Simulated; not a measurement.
## Electronic structure of HfS2 in real space

Input

```
crystal:
  lattice:
    - [3.63966418, 0.0, 0.0]
    - [-1.81983209, 3.1520416411, 0.0]
    - [0.0, 0.0, 6.05556247]
  atoms:
    - { symbol: Hf, position: [0.0, 0.0, 0.0] }
    - { symbol: S, position: [0.3333333333, 0.6666666667, 0.23604795] }
    - { symbol: S, position: [0.6666666667, 0.3333333333, 0.76395205] }
hamiltonian:
  xc: b3lyp
  pseudopotentials: { kind: paw }
kpoints:
  mp_grid: { grid: [4, 4, 3] }
  band_path:
    path:
      - [[0.0, 0.0, 0.0], [0.5, 0.0, 0.0], [0.3333333333, 0.3333333333, 0.0], [0.0, 0.0, 0.0], [0.0, 0.0, 0.5], [0.5, 0.0, 0.5], [0.3333333333, 0.3333333333, 0.5], [0.0, 0.0, 0.5]]
      - [[0.5, 0.0, 0.5], [0.5, 0.0, 0.0]]
      - [[0.3333333333, 0.3333333333, 0.0], [0.3333333333, 0.3333333333, 0.5]]
    npoints: 4
scf:
  occupations: { method: fermi_dirac, width: 0.05 }
  n_extra_bands: 7
output:
  forces: true
  stress: true
  eigenvalues: true
  fatbands: false
  write_density: true
  write_potential: true
  elf: true
  volumetric_format: npy
```

Command:

```sh
dft run input.yaml --threads 2 --pin off --max-ram 5632MiB --backend cpu --events-out ev --progress --plain --runs-dir out
```

Below, planes, directions and counts refer to the conventional cell (a = 3.64 Å, b = 3.64 Å, c = 6.06 Å, α = 90.00°, β = 90.00°, γ = 120.00°).

Space group P-3m1; a structure from a database of computed crystals, not necessarily the ambient phase; computed pressure about 4 GPa in this cell.

The calculation used Kohn-Sham DFT of a periodic cell, B3LYP, built-in PAW.

In a PAW calculation such maps are meaningful between the atoms, not at the nuclei.

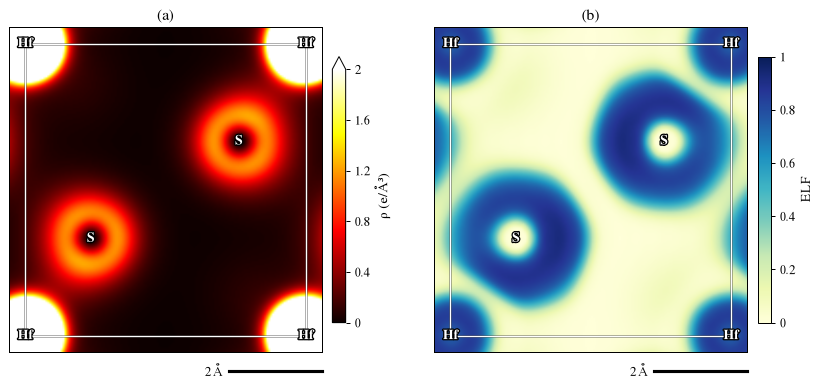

Figure 1. (a) valence charge density (pseudo); (b) ELF on the (110) plane of the conventional cell.

Read the bonding off the picture.

- The plane passes through Hf and S nuclei.
- Hf–S (2.54 Å): ρ at the midpoint is about 0.47 e/Å³; the ELF peaks at about 0.85 in the valence shell of S, 0.8 Å from its nucleus, and is about 0.40 at the midpoint.
- Between the atoms the lowest density in this plane is 0.007 e/Å³.
- The features right at Hf lie inside the PAW spheres, where the map follows smoothed inner orbitals and isn't to be read closely.

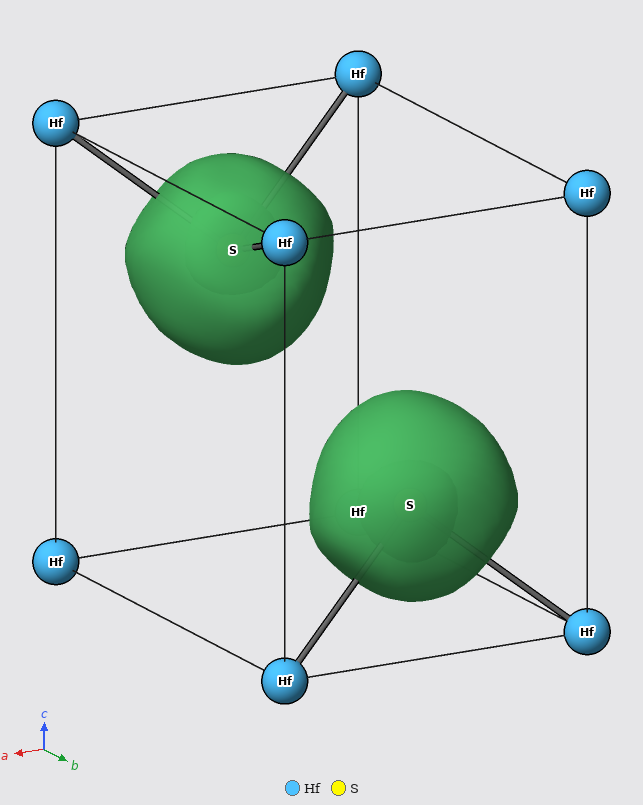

Figure 2. Isosurface of the ELF at 0.75 (green), seen at an oblique angle. Core shells and regions of very low density are left out. Sticks mark near contacts.

Identify the bonds, lone pairs and shells in this picture.

The ELF exceeds this value in two regions wrapped around S (the valence shell of each), counted in one cell of 3 atoms. Any copies at cell faces, edges or corners count once.

Does the calculation give a band gap?

It is gapped, with a Kohn–Sham gap of 2.5 eV on the k-point mesh (the band edges may lie off the mesh, which would make the gap smaller).

Time and hardware: the B3LYP band structure behind this (3 atoms in its input) took 13 min of wall time on 2 threads of Intel Xeon at 2.5 GHz (Skylake/Cascade Lake), with a peak memory of 0.84 GiB. The host was shared, so the time is rough. The program was a development build.
